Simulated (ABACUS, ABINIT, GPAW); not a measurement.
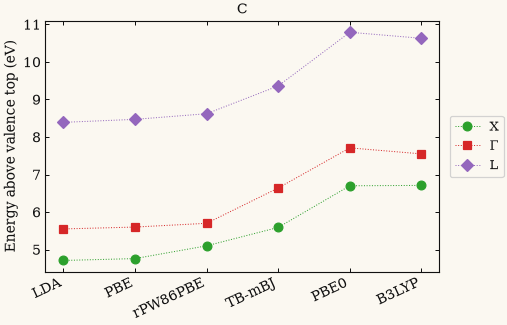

Lowest conduction level at each named k point, counted from the valence-band top at Γ, by several methods on one cell of diamond-type C, space group Fd-3m, 2 atoms in the primitive cell; cubic a = 3.567 Å. All runs are without spin-orbit coupling and carry no moments. The smallest gap lies off these points.

Question: How do the methods rank at X?

Answer: From low to high: LDA 4.71, PBE 4.76, rPW86PBE 5.10, TB-mBJ 5.59, PBE0 6.70, B3LYP 6.71 eV. Too close to rank are LDA against PBE (different potentials and cutoffs) and PBE0 against B3LYP (different potentials).

Question: Do the methods agree on which of these conduction levels is lowest?

Answer: Yes: all put it at X.

| method | program | X (eV) | Γ (eV) | L (eV) |
| --- | --- | --- | --- | --- |
| LDA | GPAW | 4.71 | 5.55 | 8.39 |
| PBE | GPAW | 4.76 | 5.60 | 8.47 |
| rPW86PBE | ABACUS | 5.10 | 5.70 | 8.62 |
| TB-mBJ | GPAW | 5.59 | 6.64 | 9.36 |
| PBE0 | ABINIT | 6.70 | 7.71 | 10.79 |
| B3LYP | ABINIT | 6.71 | 7.55 | 10.63 |

Settings. LDA: the program's PAW data sets (release 1.2.1) made for this functional, 10×10×10 k mesh, 600 eV cutoff, Fermi-Dirac smearing of 0.05 eV (GPAW 26.7.0). PBE: GPAW PAW data sets (gpaw-data 1.2.1), 10×10×10 k mesh, 650 eV cutoff, Fermi-Dirac smearing of 0.05 eV (GPAW 26.7.0). rPW86PBE: SG15 ONCV 1.2 PBE, 10×10×10 k mesh, 1116 eV cutoff, Fermi-Dirac smearing of 0.05 eV (ABACUS 3.10.1). TB-mBJ: GPAW PAW data sets for LDA (gpaw-data 1.2.1), 14×14×14 k mesh, 800 eV cutoff, Fermi-Dirac smearing of 0.05 eV (GPAW 26.7.0). PBE0: SG15 NC PBE v1.2, 8×8×8 k mesh, 816 eV cutoff, fixed occupations (ABINIT 10.8.3 (patched build)). B3LYP: SPMS NC PBE v1.0, 8×8×8 k mesh, 816 eV cutoff, Fermi-Dirac smearing of 0.05 eV (ABINIT).

These are six of the 53 methods that were run on this cell. Runs that lie over 0.07 eV from the median of the programs for their method weren't drawn. The runs come from different programs and meshes, which adds differences of its own. At ambient pressure diamond is metastable; the stable form of carbon is graphite. LDA, GGA and most meta-GGA functionals understate gaps. rPW86PBE, PBE0 and B3LYP: the potentials were made for another functional. TB-mBJ: the PAW data sets were made with another functional. TB-mBJ: this is a model potential built to give gaps, with no total energy. Over all k points computed the smallest gap is 4.14 eV in LDA, 4.17 eV in PBE, 4.46 eV in rPW86PBE, 4.95 eV in TB-mBJ, 6.06 eV in PBE0 and 6.04 eV in B3LYP.

Wall time of the runs with 2 atoms in the input: LDA single point in GPAW, 4 s on one thread; PBE single point in GPAW, 4.6 s on one thread; TB-mBJ single point in GPAW, 61 s on one thread. They ran on various AMD EPYC, Arm Neoverse and Intel Xeon processors. The hosts were shared with other jobs.
